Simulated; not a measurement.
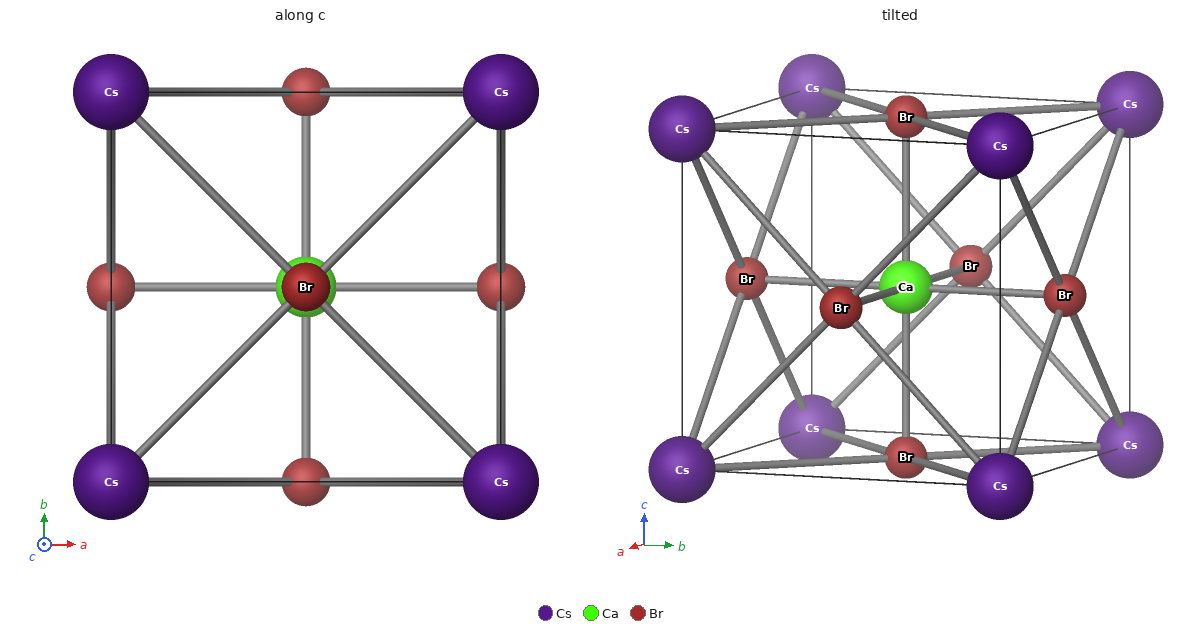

Drawn in the ball-and-stick manner and seen along the c axis and slightly off an axis. The parallelepiped is the conventional unit cell.

CsCaBr3, space group Pm-3m (No. 221), a = 5.64 Å, b = 5.64 Å, c = 5.64 Å, α = 90.00°, β = 90.00°, γ = 90.00°.

The calculation used DFT PBEsol, scalar-relativistic, plane waves, PAW, with a kinetic-energy cutoff of 420 eV, k-points on a 4×4×4 grid, Gaussian smearing of 0.02 eV, no spin polarisation.

**What does the calculation say: metal or gapped?**

An insulator at this level, with a gap of 4.41 eV on the k-mesh (the true edges may lie between mesh points, so the gap can be somewhat smaller).

The structure was taken from a structure listed in the Materials Project. A relaxation with DFT PBEsol, scalar-relativistic, plane waves, PAW gave the geometry drawn.

Run time: a run of the PBEsol cell relaxation behind this (5 atoms in its input) took 14 s of wall time on 2 threads of Arm Neoverse N1, with a peak memory of 0.43 GiB. The host was shared with other jobs. The program was a development build.
